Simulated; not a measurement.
Consider this structure.

```cif
data_structure
_symmetry_space_group_name_H-M 'P 1'
_symmetry_Int_Tables_number 1
_cell_length_a 7.0559
_cell_length_b 4.0674
_cell_length_c 4.0244
_cell_angle_alpha 90.000
_cell_angle_beta 123.358
_cell_angle_gamma 90.000
_cell_volume 96.47
loop_
_atom_site_label
_atom_site_type_symbol
_atom_site_fract_x
_atom_site_fract_y
_atom_site_fract_z
_atom_site_occupancy
Al1 Al 0.00000 0.03701 0.00000 1
Cu1 Cu 0.00000 0.47177 0.50000 1
Cu2 Cu 0.74477 0.49561 0.73834 1
Cu3 Cu 0.75523 0.99561 0.26166 1
Al2 Al 0.50000 0.53701 0.00000 1
Cu4 Cu 0.50000 0.97177 0.50000 1
Cu5 Cu 0.24477 0.99561 0.73834 1
Cu6 Cu 0.25523 0.49561 0.26166 1
```

Q: Work out the structure from the coordinates.

A: Formula: AlCu₃. The symmetry is that of C2 (No. 5), on a base-centred monoclinic lattice. It has 8 atoms to the cell (2 Al, 6 Cu). By contacts within bonding range, the coordination numbers are Al 10 and Cu 8 to 10 (mean 8.7). Not all metal-metal contacts are counted.

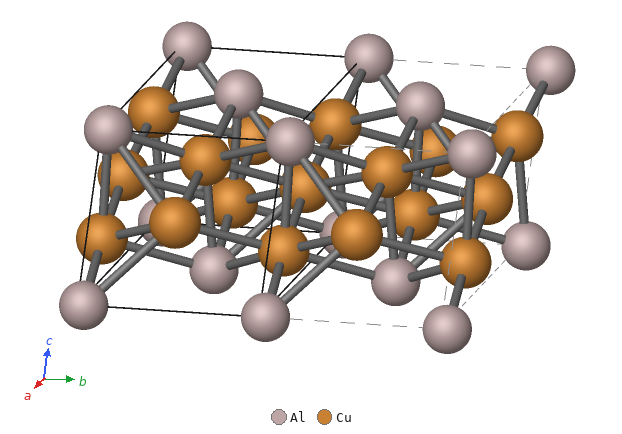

Crystal structure, ball-and-stick style, seen slightly off an axis. One conventional unit cell is drawn solid; the view covers 1×2×1 cells. Colours: aluminium light grey, copper orange.

Its origin is a structure listed in the Materials Project. The cell was then strained or its atoms displaced on purpose. An electronic-structure calculation with the program was run on it.

At this level of theory the cell isn't at rest (compressed, at 8 GPa and force components up to 0.9 eV/Å), so its distances can differ from those at equilibrium, the more so the softer the solid.

The PBE single point behind this (4 atoms in its input) took 41 s (wall time) on one thread (processor not recorded). The program was a development build.
